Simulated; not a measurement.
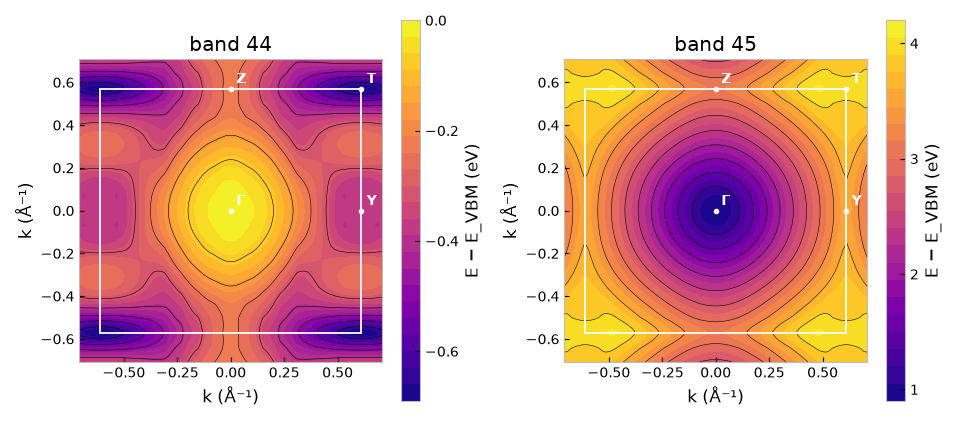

Two bands of AlIn2N3 in space group Cmc2_1 over the plane through Γ, Y and T: the highest mostly filled and the lowest mostly empty one.

Level of theory: DFT PBE, scalar-relativistic, plane waves, PAW; levels and slopes on a dense k mesh at the converged density. No spin polarisation. Mesh 16×16×16, interpolated with the band slopes. The geometry was not relaxed. The cell comes from a database of computed structures, not from a measurement.

Q: Give both levels and their distance at the named points.

A:
```
point  lower band (eV)  upper band (eV)  distance (eV)
    Γ             0.00             0.88           0.88
    Y            −0.37             3.52           3.88
    T            −0.70             4.00           4.70
    Z            −0.23             3.15           3.38
```

Q: Where are the band edges of the whole zone?

A: The valence band has one maximum at Γ, principal masses 0.12, 2.26 and 2.61 mₑ; the conduction band has one minimum at Γ, principal masses 0.11, 0.12 and 0.12 mₑ. The gap is direct, 0.88 eV at this level of theory (semilocal functionals give gaps that are too small, and can reorder valleys that lie close).

Spin-orbit coupling, left out here, can change the gap, its kind, the place of the band edges and the masses, since the compound holds In.

The run behind this (12 atoms in its input) needed 6.3 min of wall time on 4 threads of Arm Neoverse N1, with a peak memory of 2.5 GiB. Command: `dft run input.yaml --threads 4 --pin off --max-ram 9216MiB --backend cpu --events-out ev --progress --plain --runs-dir out`. The host was shared with other jobs. The program was a development build.
